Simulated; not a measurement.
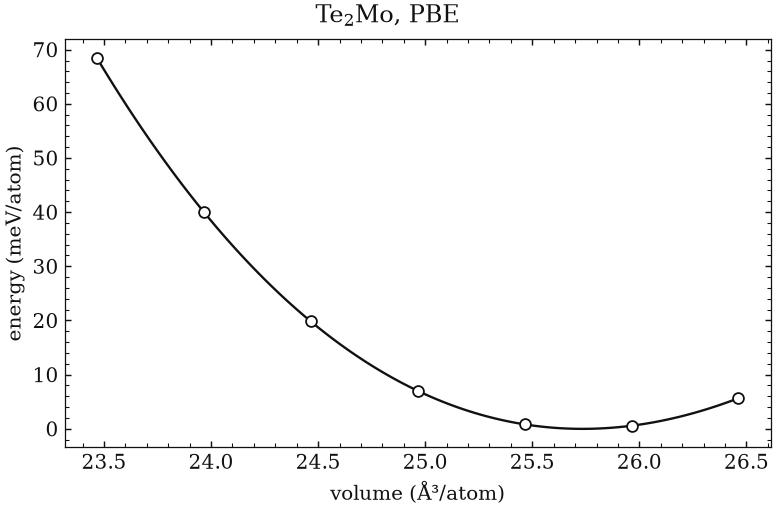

The plot gives the computed energy against volume for Te₂Mo, space group P6_3/mmc (No. 194).

Starting cell:
```
CELL_PARAMETERS angstrom
3.51820 0.00000 0.00000
-1.75910 3.04685 0.00000
0.00000 0.00000 13.97360
ATOMIC_POSITIONS crystal
Te 0.66667 0.33333 0.37900
Te 0.33333 0.66667 0.87900
Te 0.66667 0.33333 0.12100
Te 0.33333 0.66667 0.62100
Mo 0.66667 0.33333 0.75000
Mo 0.33333 0.66667 0.25000
```

Method: plane-wave DFT, spinors without magnetism; energies at scaled volumes of the given cell, shape and fractions fixed, counted from the fit's minimum, third-order Birch-Murnaghan fit. Level: PBE, spin-orbit coupling, no spin polarisation.

```csv
setting,value
k mesh,9×9×2
occupations,Fermi–Dirac
smearing width,0.05 eV
potentials,built-in PAW
wave cutoff,420 eV
density cutoff,1680 eV
```

This calculation gives: equilibrium volume 25.73 Å³/atom and bulk modulus 92.6 GPa.

Now the level changes from PBE to PBEsol. What happens?

The equilibrium volume falls from 25.73 to 24.71 Å³/atom (−4.0 %) and the bulk modulus rises from 92.6 to 103.9 GPa (+12 %).

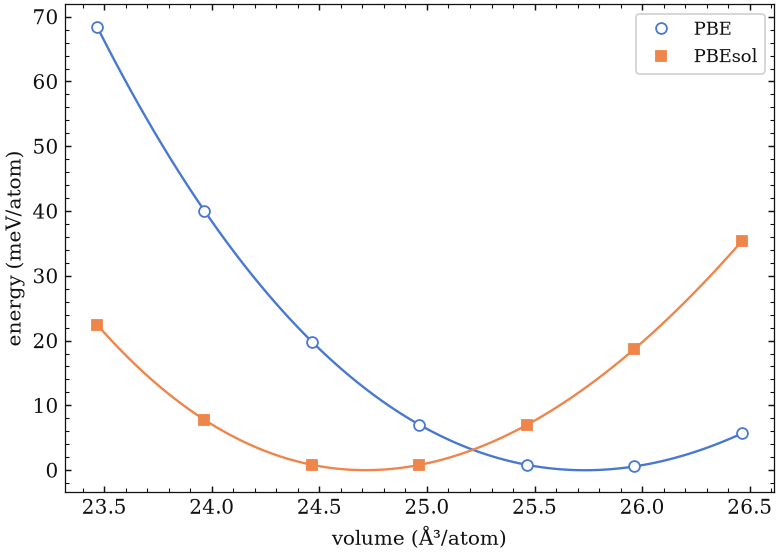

The two results together.

For both, limits of the calculation: the atomic fractions, and in a volume scan the shape, are frozen while scaling, which makes layered, chain and framework solids too stiff.

V0 and the bulk modulus come from third-order Birch–Murnaghan fits.

Wall-clock times with 6 atoms in the input: PBEsol single point with spin-orbit coupling (7 runs), 38 to 67 s each; PBE single point with spin-orbit coupling (7 runs), 44 to 49 s each; PBEsol equation of state with spin-orbit coupling, 5.5 min; PBE equation of state with spin-orbit coupling, 5.5 min. They ran on 2 threads of Arm Neoverse V1. This isn't a like-for-like benchmark. The hosts were shared, and the program was a development build.
